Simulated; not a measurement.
Consider this structure.

```
CELL_PARAMETERS angstrom
6.02288 0.00000 0.00000
0.00000 6.02288 0.00000
0.00000 0.00000 6.02288
ATOMIC_POSITIONS crystal
Tm 0.50000 0.00000 0.00000
Sb 0.00000 0.00000 0.00000
Tm 0.50000 0.50000 0.50000
Sb 0.00000 0.50000 0.50000
Tm 0.00000 0.00000 0.50000
Sb 0.50000 0.00000 0.50000
Tm 0.00000 0.50000 0.00000
Sb 0.50000 0.50000 0.00000
```

Characterise the structure given above.

Answer. Chemical formula TmSb. Space group: Fm-3m (No. 225). Lattice: face-centred cubic. The arrangement is known as rock salt (NaCl type). The cell comprises 4 formula units: 4 Tm, 4 Sb. Each Tm has six Sb in an octahedral arrangement at 3.01 Å. Sb sits among six Tm in an octahedral arrangement at 3.01 Å. The bonds build a three-dimensional framework.

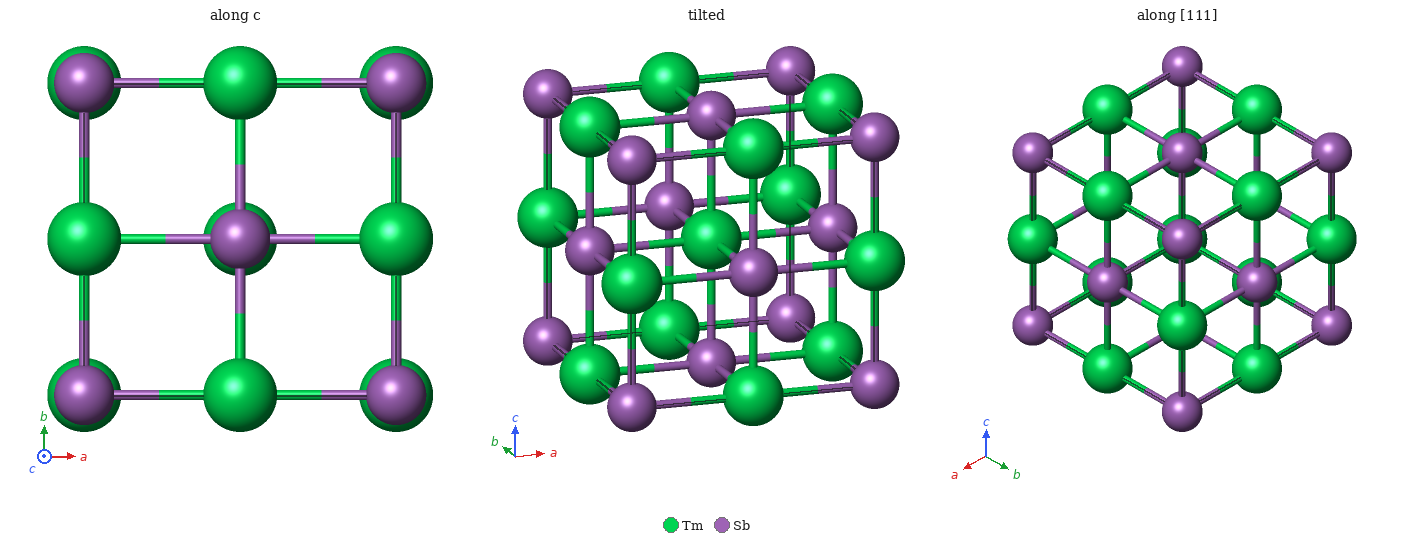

View along the c axis, slightly off an axis and along [111], drawn as a ball-and-stick model. Thin lines show the conventional unit cell, with boundary atoms drawn in all their periodic places. Colours: thulium green, antimony purple.

Provenance: a structure as deposited in the Crystallography Open Database. The cell was then strained or its atoms displaced on purpose. The program was used for an electronic-structure calculation on it.

At this level of theory the cell isn't at rest (compressed, at 6 GPa), so its distances can differ from those at equilibrium, the more so the softer the solid.

Run time: the run behind this (2 atoms in its input) took 9.9 min on one thread of Arm Neoverse V2. Command: `dft run input.yaml --threads 1 --pin off --max-ram 3072MiB --backend cpu --events-out ev --progress --plain --runs-dir out`. The host was shared with other jobs. The program was a development build.
